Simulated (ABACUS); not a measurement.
**Energy of PrTe along an even scaling of the cell**

System: PrTe (2 atoms in the cell).
Method: Kohn-Sham DFT of a periodic cell, PBE, PseudoDojo NC SR 0.4.1 PBE standard, lanthanides 3+ (f in core), spin-polarised (ABACUS 3.10.1).

The 7 runs differ only in the geometry, by an even scaling of the cell at fixed fractional positions. The structure derives from a Materials Project entry.

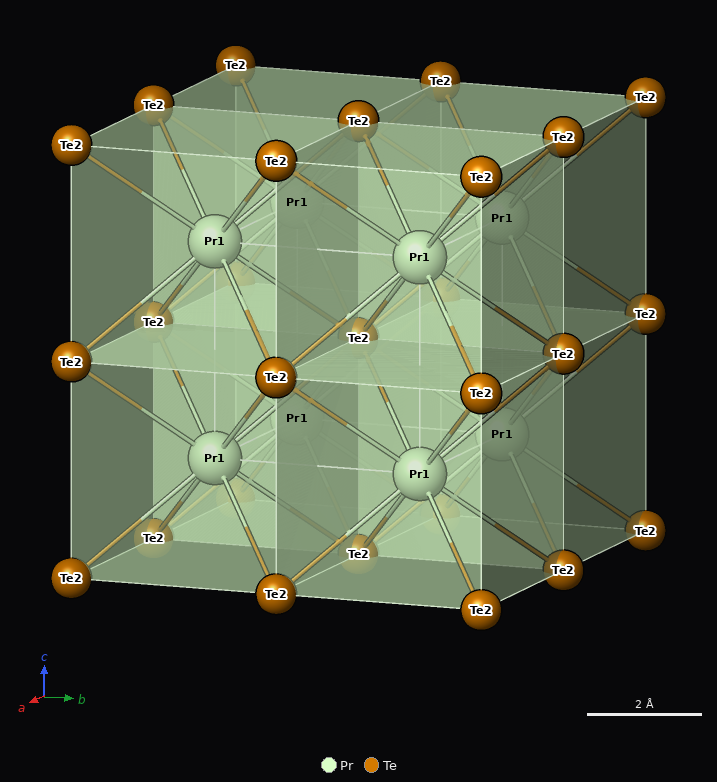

Figure 1. The structure of run 4 (polyhedral view of the cell of the calculation, seen slightly off an axis; polyhedra are completed across the faces of the cell; atoms are numbered from 1 in the order of the input).

### Input file of run 4
```
INPUT_PARAMETERS
suffix              PrTe
calculation         scf
basis_type          pw
pseudo_dir          ./
symmetry            1
dft_functional      pbe
ecutwfc             83
pseudo_rcut         10
nspin               2
nbands              18
ks_solver           dav
smearing_method     fd
smearing_sigma      0.00367493
scf_thr             1e-08
scf_nmax            100
mixing_type         broyden
mixing_beta         0.4
cal_force           1
cal_stress          1
kpar                4
```

### File STRU of run 4
```
ATOMIC_SPECIES
Pr 140.9077 Pr.upf
Te 127.6000 Te.upf

LATTICE_CONSTANT
1.8897261246

LATTICE_VECTORS
3.9075680000 0.0000000000 0.0000000000
0.0000000000 3.9075680000 0.0000000000
0.0000000000 0.0000000000 3.9075680000

ATOMIC_POSITIONS
Direct

Pr
0.0
1
0.0000000000 0.0000000000 0.0000000000 1 1 1 mag 0

Te
0.0
1
0.5000000000 0.5000000000 0.5000000000 1 1 1 mag 0
```

### File KPT of run 4
```
K_POINTS
0
Gamma
7 7 7 0 0 0
```

Command:
```bash
OMP_NUM_THREADS=1 mpirun -np 4 abacus > log
```

Lattice vectors (Å) and fractional positions of run 4:
```
   3.907568    0.000000    0.000000
   0.000000    3.907568    0.000000
   0.000000    0.000000    3.907568
Pr  0.000000  0.000000  0.000000
Te  0.500000  0.500000  0.500000
```

Run 5 differs from it as follows:
```diff
-3.9075680000 0.0000000000 0.0000000000
-0.0000000000 3.9075680000 0.0000000000
-0.0000000000 0.0000000000 3.9075680000
+3.9334466880 0.0000000000 0.0000000000
+0.0000000000 3.9334466880 0.0000000000
+0.0000000000 0.0000000000 3.9334466880
```

### Results, with one run withheld

| run | volume per atom (Å³) | free energy per atom, from the lowest run given (meV) | pressure (GPa) |
| --- | --- | --- | --- |
| 1 | 28.043 | 20.06 | 4.03 |
| 2 | 28.639 | 7.95 | 2.45 |
| 3 | 29.236 | 1.46 | 1.02 |
| 4 | 29.832 | 0.00 | −0.25 |
| 5 | 30.429 | ? | ? |
| 6 | 31.026 | 10.15 | −2.42 |
| 7 | 31.622 | 20.94 | −3.29 |

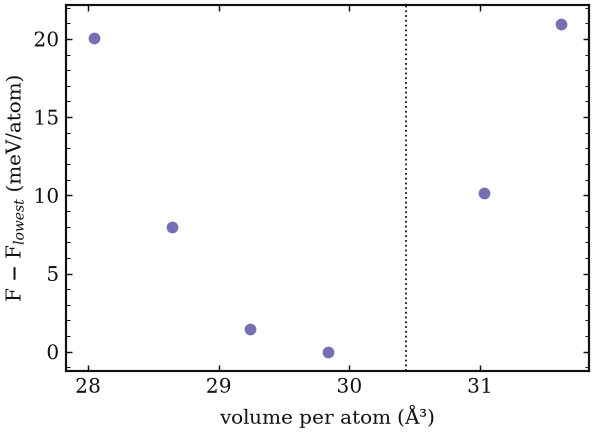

Figure 2. Free energy per atom of the runs given; the dotted line marks run 5.

What should run 5 give?

A cubic polynomial in V^(−2/3) (the Birch–Murnaghan form), fitted to the 6 runs given, misses them by at most 0.01 meV per atom. With x = V^(−2/3) − 0.10430 Å⁻², it reads F = −0.089862 + 172.72 x + 1.1853e+06 x² + 1.7012e+06 x³ (meV per atom). At run 5 it gives 3.04 meV per atom, and the run itself gives 3.05. The slope of the fit gives a pressure −dF/dV of −1.39 GPa there, and the run prints −1.39 GPa. The fit has its minimum at 29.719 Å³ per atom, where V d²F/dV² gives 61.7 GPa: the bulk modulus at this level, since symmetry fixes the shape and the positions.

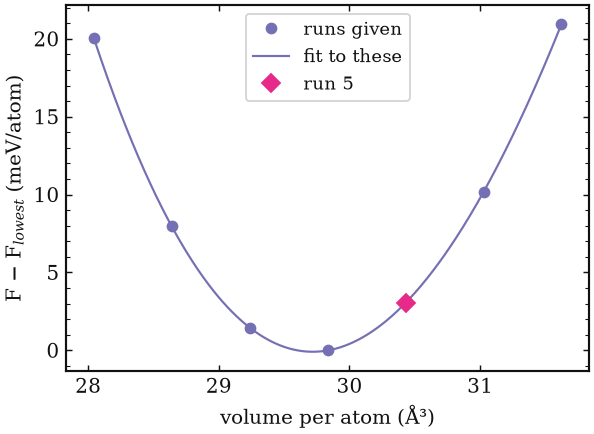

Figure 3. The fit and the withheld run.

### Some lines of the output (run 5)
```
[...]
 E_Fermi        0.9081908654         12.3565706407
 E_Fermi        0.9070033665         12.3404138895
 E_Fermi        0.9055521519         12.3206691017
 E_Fermi        0.9058808067         12.3251406794
 E_Fermi        0.9062500156         12.3301640245
 E_Fermi        0.9061686237         12.3290566313
 E_Fermi        0.9062268766         12.3298492021
 E_Fermi        0.9063111341         12.3309955841
 E_KS(sigma->0) -283.6079808554      -3858.6845379080
 E_Fermi        0.9063594602         12.3316530955
 final etot is -3858.691843 eV
 EFERMI = 12.331653095 eV
 TOTAL-PRESSURE: -13.873800 KBAR
 !FINAL_ETOT_IS -3858.6918429816214484 eV
```

Notes: Points of doubt noted for this run: f electrons in core.

Run times: 7 timed runs behind this (PBE equation of state; inputs of 2 atoms) took 23 to 30 s of wall time each (median 25 s), on 4 MPI ranks of Intel Xeon Platinum 8259CL (Skylake/Cascade Lake). The hosts were shared with other jobs.
